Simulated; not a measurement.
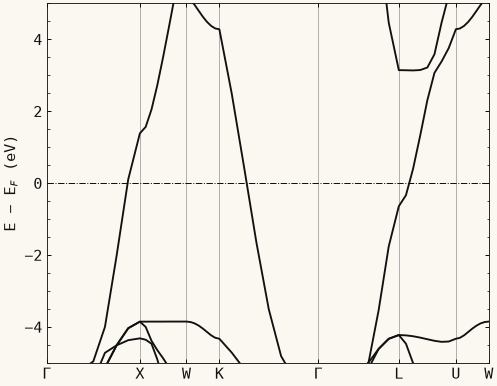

Band structure. Energies are counted from the Fermi level. The path runs straight from each named point to the next.

Question: Which of these calculations gave it?
A. fcc Au, space group Fm-3m, 1 atom in the primitive cell (cubic a = 4.070 Å); r2SCAN+U
B. MgO$_{2}$, space group R-3m (No. 166), 3 atoms in the primitive cell (a = 3.210 Å, c = 10.482 Å (hexagonal axes)); PBE0
C. bcc Li, space group Im-3m (No. 229), 1 atom in the primitive cell (cubic a = 3.509 Å); r2SCAN

Answer: A. A metal: 1 band crosses the Fermi level along this path. Bands cross the Fermi level on Γ–X, K–Γ and L–U, and not on X–W, W–K, Γ–L and U–W. A face-centred cubic lattice: the path Γ–X–W–K–Γ–L–U–W runs through the special points of its Brillouin zone.

Computed with an electronic-structure code: r2SCAN with D3(BJ) dispersion, Au d U = 5 eV, all-electron LAPW, no spin polarisation, no spin-orbit coupling, 11×11×11 k mesh, Gaussian smearing of 0.05 eV.

U is the effective U less J, on atomic orbitals that reach past the spheres. Spin-orbit coupling is left out, which matters for Au. The cell is at 7 GPa in this functional. Bands are joined in order of energy, so crossings between the computed points show as kinks or gaps.

Run times: 3 timed runs behind this needed 5.4 to 49 s of wall time each, on 1 to 2 threads of various AMD EPYC, Arm Neoverse and Intel Xeon processors, plus one NVIDIA H100 GPU for one of the runs. The hosts were shared, and the program was a development build.
